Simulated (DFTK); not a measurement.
# Na (Im-3m) in DFTK: settings compared

The runs below take Na through single point, equation of state, with RPBE, BLYP.

Program: DFTK 0.8.2. These are calculated values, not measurements. Logs are shortened: lines on timing, memory, paths and dates and some standing lists are left out, and cuts for length are marked.

**1. Starting point**

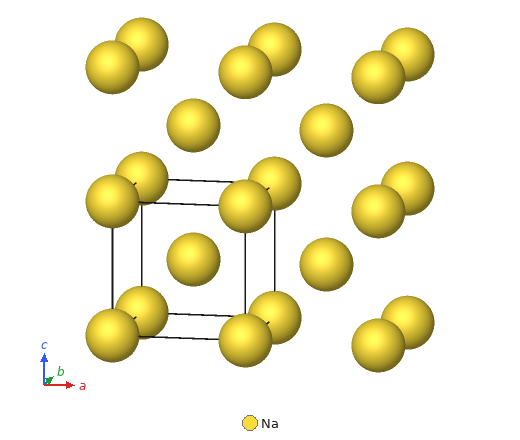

The structure, seen slightly off an axis (sodium yellow).

**2. Single point, RPBE, 36.90 Å³/atom (volume scaled by 0.94)**

Input file run.jl:

```julia
using DFTK
using PseudoPotentialData
using Unitful, UnitfulAtomic
using LinearAlgebra, Printf
using AtomsBase
include("save.jl")
disable_threading()

cell = [[-2.141, 2.141, 2.141],
        [2.141, -2.141, 2.141],
        [2.141, 2.141, -2.141]]u"Å"
system = periodic_system([:Na => [0.0, 0.0, 0.0]],
                         cell; fractional=true)
lattice   = austrip.(hcat(cell_vectors(system)...))
symbols   = atomic_symbol(system, :) .|> Symbol
positions = [lattice \ austrip.(position(system, i)) for i in 1:length(system)]
pseudopotentials = PseudoFamily("dojo.nc.sr.pbe.v0_5.stringent.upf")
elements = Dict(s => ElementPsp(s, pseudopotentials) for s in unique(symbols))
atoms    = [elements[s] for s in symbols]

build_model(lattice, positions; symmetries=true) =
    model_DFT(lattice, atoms, positions;
              functionals=[:gga_x_rpbe, :gga_c_pbe],
              temperature=austrip(0.05u"eV"),
              smearing=Smearing.FermiDirac(),
              symmetries)
Ecut  = 44.0  # hartree
kgrid = [6, 6, 6]
tol   = 1e-6
to_GPa = ustrip(uconvert(u"GPa", 1u"hartree/bohr^3"))

results["points"] = []
for scale in [0.94, 0.96, 0.98, 1.0, 1.02, 1.04, 1.06]
    println("\n=== scale = ", scale)
    model = build_model(cbrt(scale) * lattice, positions)
    basis = PlaneWaveBasis(model; Ecut, kgrid)
    t0 = time()
    scfres = self_consistent_field(basis;
                                   tol,
                                   nbandsalg=AdaptiveBands(model; n_bands_converge=9))
    seconds = time() - t0
    @printf "SCF: %d iterations, %.1f s\n" scfres.n_iter seconds
    forces = compute_forces_cart(scfres)
    stress = compute_stresses_cart(scfres)
    @printf "V = %.5f Å^3  F = %.8f Ha  max force = %.5f eV/Å  p = %.4f GPa\n" ustrip(auconvert(u"Å^3", model.unit_cell_volume)) scfres.energies.total ustrip(auconvert(u"eV/Å", maximum(norm, forces))) (-tr(stress) / 3 * to_GPa)
    push!(results["points"], save_scf!(scfres; forces, stress, d=Dict{String,Any}("seconds" => seconds, "n_matvec" => get(scfres, :n_matvec, 0))))
end

# third-order Birch-Murnaghan fit in x = V^(-2/3)
V = [0.94, 0.96, 0.98, 1.0, 1.02, 1.04, 1.06] * abs(det(lattice))
E = [p["total"] for p in results["points"]]
x = V .^ (-2 / 3)
c = [x .^ 0 x x .^ 2 x .^ 3] \ E
Δ = c[3]^2 - 3c[2] * c[4]
if Δ > 0
    x0 = (-c[3] + sqrt(Δ)) / 3c[4]
    B0 = 4 / 9 * x0^(7 / 2) * (2c[3] + 6c[4] * x0)
    @printf "V0 = %.4f Å^3  B0 = %.2f GPa\n" ustrip(auconvert(u"Å^3", x0^(-3 / 2))) B0 * to_GPa
end
```

Potentials or basis: dojo.nc.sr.pbe.v0_5.stringent.upf (PBE).

Run with:

```bash
> julia --threads=1 run.jl  # one pass of the loop, scale = 0.94; save.jl only writes the numbers to a file and isn't shown; printed stress counts tension as positive; times include loading and compiling
```

Output:

```text
=== scale = 0.94
n     Energy            log10(ΔE)   log10(Δρ)   Diag   Δtime
---   ---------------   ---------   ---------   ----   ------
  1   -45.75797352339                   -1.04    5.1    2.69s
  2   -45.76235448670       -2.36       -1.82    1.1    1.94s
  3   -45.76248775587       -3.88       -2.06    2.6    1.28s
  4   -45.76248991402       -5.67       -2.56    1.0    1.65s
  5   -45.76249112034       -5.92       -2.92    1.5    1.68s
  6   -45.76249138608       -6.58       -3.17    2.0    1.11s
  7   -45.76249146987       -7.08       -3.85    1.1    1.61s
  8   -45.76249147686       -8.16       -4.48    2.4    1.27s
  9   -45.76249147691      -10.25       -4.55    1.3    1.55s
 10   -45.76249147707       -9.80       -5.24    1.0    900ms
[... 59 further cycles ...]
  2   -45.76256875259       -2.35       -1.78    1.1    897ms
  3   -45.76267136838       -3.99       -2.08    2.4    1.92s
  4   -45.76267441107       -5.52       -2.68    1.1    1.60s
  5   -45.76267525827       -6.07       -3.08    2.3    1.08s
  6   -45.76267539339       -6.87       -3.44    1.9    1.92s
  7   -45.76267541590       -7.65       -4.26    1.3    896ms
  8   -45.76267541718       -8.89       -4.76    2.4    1.95s
  9   -45.76267541720      -10.59       -4.85    1.4    1.63s
 10   -45.76267541724      -10.42       -5.41    1.2    886ms
 11   -45.76267541724      -11.47       -6.16    1.8    1.74s
SCF: 11 iterations, 17.3 s
V = 41.61174 Å^3  F = -45.76267542 Ha  max force = 0.00000 eV/Å  p = -0.2395 GPa
V0 = 40.0955 Å^3  B0 = 6.82 GPa
```

It took 18 s on 1 thread of Intel Xeon 6975P-C (Granite Rapids), shared host.

What came out:

* Free energy: -1245.2608 eV
* Pressure: 0.7 GPa
* Band gap on the k mesh: none (metal or under the smearing width)

Caveat: the potentials were made for another functional, which shifts forces and pressure.

**3. Single point, RPBE, 37.69 Å³/atom (volume scaled by 0.96)**

run.jl is that of step 2.

Potentials or basis: dojo.nc.sr.pbe.v0_5.stringent.upf (PBE).

Run with:

```bash
> julia --threads=1 run.jl  # one pass of the loop, scale = 0.96; save.jl only writes the numbers to a file and isn't shown; printed stress counts tension as positive; times include loading and compiling
```

Wall time 18 s (1 thread of Intel Xeon 6975P-C (Granite Rapids), shared host).

Results (log left out):

```
Free energy            : -1245.2636 eV
Pressure               : 0.5 GPa
Band gap on the k mesh : none (metal or under the smearing width)
```

Caveat: the potentials were made for another functional, which shifts forces and pressure.

**4. Single point, RPBE, 38.47 Å³/atom (volume scaled by 0.98)**

run.jl is that of step 3.

Run with:

```bash
> julia --threads=1 run.jl  # one pass of the loop, scale = 0.98; save.jl only writes the numbers to a file and isn't shown; printed stress counts tension as positive; times include loading and compiling
```

It took 18 s on 1 thread of Intel Xeon 6975P-C (Granite Rapids), shared host.

Results (log left out):

```yaml
Free_energy: -1245.2655 eV
Pressure: 0.3 GPa
Band_gap_on_the_k_mesh: none (metal or under the smearing width)
```

Caveat: the potentials were made for another functional, which shifts forces and pressure.

**5. Single point, RPBE, 39.26 Å³/atom**

run.jl is that of step 4.

Run with:

```bash
> julia --threads=1 run.jl  # one pass of the loop, scale = 1.0; save.jl only writes the numbers to a file and isn't shown; printed stress counts tension as positive; times include loading and compiling
```

Wall time 16 s (1 thread of Intel Xeon 6975P-C (Granite Rapids), shared host).

Results (log left out):

```
Free energy            : -1245.2666 eV
Pressure               : 0.1 GPa
Band gap on the k mesh : none (metal or under the smearing width)
```

Caveat: the potentials were made for another functional, which shifts forces and pressure.

**6. Single point, RPBE, 40.04 Å³/atom (volume scaled by 1.02)**

run.jl is that of step 5.

Potentials or basis: dojo.nc.sr.pbe.v0_5.stringent.upf (PBE).

Run with:

```bash
> julia --threads=1 run.jl  # one pass of the loop, scale = 1.02; save.jl only writes the numbers to a file and isn't shown; printed stress counts tension as positive; times include loading and compiling
```

Wall time 17 s (1 thread of Intel Xeon 6975P-C (Granite Rapids), shared host).

The run converged. Its results:

```
Free energy            : -1245.2670 eV
Pressure               : 0.0 GPa
Band gap on the k mesh : none (metal or under the smearing width)
```

Caveat: the potentials were made for another functional, which shifts forces and pressure.

**7. Single point, RPBE, 40.83 Å³/atom (volume scaled by 1.04)**

run.jl is that of step 6.

Run with:

```bash
> julia --threads=1 run.jl  # one pass of the loop, scale = 1.04; save.jl only writes the numbers to a file and isn't shown; printed stress counts tension as positive; times include loading and compiling
```

It took 17 s on 1 thread of Intel Xeon 6975P-C (Granite Rapids), shared host.

Results (log left out):

| Quantity | Value |
| --- | --- |
| Free energy | -1245.2667 eV |
| Pressure | -0.1 GPa |
| Band gap on the k mesh | none (metal or under the smearing width) |

Caveat: the potentials were made for another functional, which shifts forces and pressure.

**8. Single point, RPBE, 41.61 Å³/atom (volume scaled by 1.06)**

run.jl is that of step 7.

Run with:

```bash
> julia --threads=1 run.jl  # one pass of the loop, scale = 1.06; save.jl only writes the numbers to a file and isn't shown; printed stress counts tension as positive; times include loading and compiling
```

It took 17 s on 1 thread of Intel Xeon 6975P-C (Granite Rapids), shared host.

It converged, with:

| Quantity | Value |
| --- | --- |
| Free energy | -1245.2658 eV |
| Pressure | -0.2 GPa |
| Band gap on the k mesh | none (metal or under the smearing width) |

Caveat: the potentials were made for another functional, which shifts forces and pressure.

**9. Equation of state, BLYP**

run.jl: that of step 8 with these lines changed.

```diff
@@ -4,3 +4,2 @@
 using LinearAlgebra, Printf
-using AtomsBase
 include("save.jl")
@@ -8,11 +7,9 @@
 
-cell = [[-2.141, 2.141, 2.141],
-        [2.141, -2.141, 2.141],
-        [2.141, 2.141, -2.141]]u"Å"
-system = periodic_system([:Na => [0.0, 0.0, 0.0]],
-                         cell; fractional=true)
-lattice   = austrip.(hcat(cell_vectors(system)...))
-symbols   = atomic_symbol(system, :) .|> Symbol
-positions = [lattice \ austrip.(position(system, i)) for i in 1:length(system)]
-pseudopotentials = PseudoFamily("dojo.nc.sr.pbe.v0_5.stringent.upf")
+# lattice vectors are the columns
+lattice = austrip(1u"Å") * [        -2.141          2.141          2.141;
+                    2.141         -2.141          2.141;
+                    2.141          2.141         -2.141]
+symbols   = [:Na]
+positions = [[0.0, 0.0, 0.0]]
+pseudopotentials = PseudoFamily("dojo.nc.sr.pbe.v0_4_1.standard.upf")
 elements = Dict(s => ElementPsp(s, pseudopotentials) for s in unique(symbols))
@@ -22,3 +19,3 @@
     model_DFT(lattice, atoms, positions;
-              functionals=[:gga_x_rpbe, :gga_c_pbe],
+              functionals=[:gga_x_b88, :gga_c_lyp],
               temperature=austrip(0.05u"eV"),
```

Potentials or basis: dojo.nc.sr.pbe.v0_4_1.standard.upf (PBE).

Run with:

```bash
> julia --threads=1 run.jl  # save.jl only writes the numbers to a file and isn't shown; printed stress counts tension as positive; times include loading and compiling
```

It took 3.5 min on 1 thread of Intel Xeon 6975P-C (Granite Rapids), shared host; peak memory 1.5 GiB.

Results (log left out):

```
Equilibrium volume                      : 37.76 Å³/atom
Bulk modulus                            : 7.0 GPa
Pressure derivative of the bulk modulus : 3.9
```

Energy against volume, from the lowest point:
| volume (Å³/atom) | energy (meV/atom) |
| --- | --- |
| 36.901 | 0.45 |
| 37.686 | 0.00 |
| 38.471 | 0.28 |
| 39.256 | 1.20 |
| 40.041 | 2.72 |
| 40.827 | 4.77 |
| 41.612 | 7.30 |

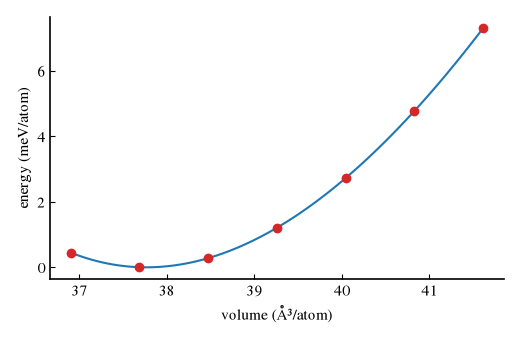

The points and the Birch-Murnaghan fit.

Caveat: the potentials were made for another functional, which shifts forces and pressure. Zero-point motion and thermal expansion aren't in these numbers.

**10. The reference run**

An earlier run on the cell as given: functional PBE; potentials or basis dojo.nc.sr.pbe.v0_4_1.standard.upf (PBE); cutoff 1197 eV; k mesh 9 × 9 × 9; occupations fermi-dirac, width 0.05 eV; no spin polarisation.

* Pressure: -0.4 GPa
* Band gap on the k mesh: none (metal or under the smearing width)
